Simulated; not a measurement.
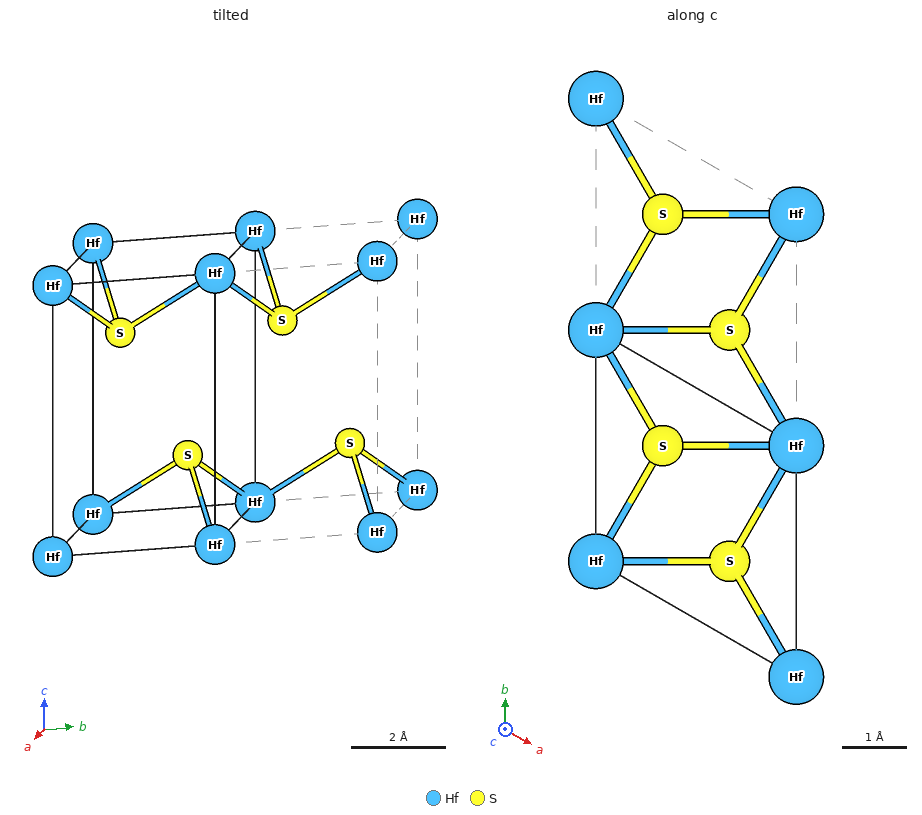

The image is a ball-and-stick drawing of a crystal, viewed slightly off an axis and along the c axis. The solid box is one conventional unit cell, and 1×2×1 cells are shown. Cell: a = 3.632 Å, b = 3.632 Å, c = 6.030 Å, α = 90.00°, β = 90.00°, γ = 120.00°.

Characterise what is shown.

The structure is one of HfS₂. It belongs to space group P-3m1 (No. 164) and has a primitive hexagonal lattice. In terms of structure types, this is cadmium iodide (CdI₂, 1T) type. In the cell are 1 Hf, 2 S, which makes 1 formula unit. The Hf atoms are each bonded to six S in an octahedral arrangement at about 2.6 Å. S bonds to three Hf in a trigonal pyramidal arrangement at about 2.6 Å. Some metal-metal contacts may not be counted. The contacts within bonding distance build HfS2 layers parallel to (001).

Origin of the cell: a structure listed in the Materials Project. It was relaxed at fixed volume with the program, DFT PBE+D3(BJ), scalar-relativistic, plane waves, PAW.

Timing: a run of the PBE+D3(BJ) fixed-volume relaxation behind this (3 atoms in its input) took 25 s of wall time on one thread of Arm Neoverse V2. The host was shared, so the time is rough. The program was a development build.
